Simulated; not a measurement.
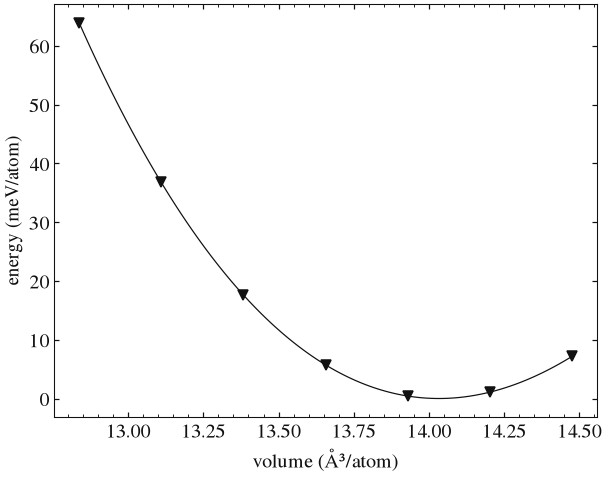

The picture above shows the energy against volume for SiO₂, space group P6_222 (No. 180).

The given structure:
```
CELL_PARAMETERS angstrom
5.06109 0.00000 0.00000
-2.53054 4.38303 0.00000
0.00000 0.00000 5.54050
ATOMIC_POSITIONS crystal
Si 0.50000 0.00000 0.00000
Si 0.50000 0.50000 0.33333
Si 0.00000 0.50000 0.66667
O 0.41726 0.20863 0.16667
O 0.79137 0.20863 0.83333
O 0.20863 0.41726 0.50000
O 0.58274 0.79137 0.16667
O 0.20863 0.79137 0.83333
O 0.79137 0.58274 0.50000
```

Method: plane-wave DFT, no spin polarisation; energies at scaled volumes of the given cell, shape and fractions fixed, counted from the fit's minimum, third-order Birch-Murnaghan fit. Level: PBE.

k mesh 6×6×5; occupations Fermi–Dirac; smearing width 0.05 eV; potentials built-in PAW; wave cutoff 420 eV; density cutoff 1680 eV.

From this curve and the settings, what does the calculation give for the pressure at the same points?

The pressure falls from 18.46 GPa at volume 12.84 Å³/atom to −5.05 GPa at 14.48 Å³/atom, and changes sign near 14.04 Å³/atom.

| volume (Å³/atom) | pressure (GPa) |
| --- | --- |
| 12.84 | 18.46 |
| 13.11 | 13.52 |
| 13.38 | 9.04 |
| 13.66 | 4.98 |
| 13.93 | 1.30 |
| 14.20 | −2.03 |
| 14.48 | −5.05 |

Note: the atomic fractions, and in a volume scan the shape, are frozen while scaling, which makes layered, chain and framework solids too stiff.

Run time: the PBE equation of state behind this (9 atoms in its input) took 26 s on 4 threads of Arm Neoverse N1. The host was shared, and the program was a development build.
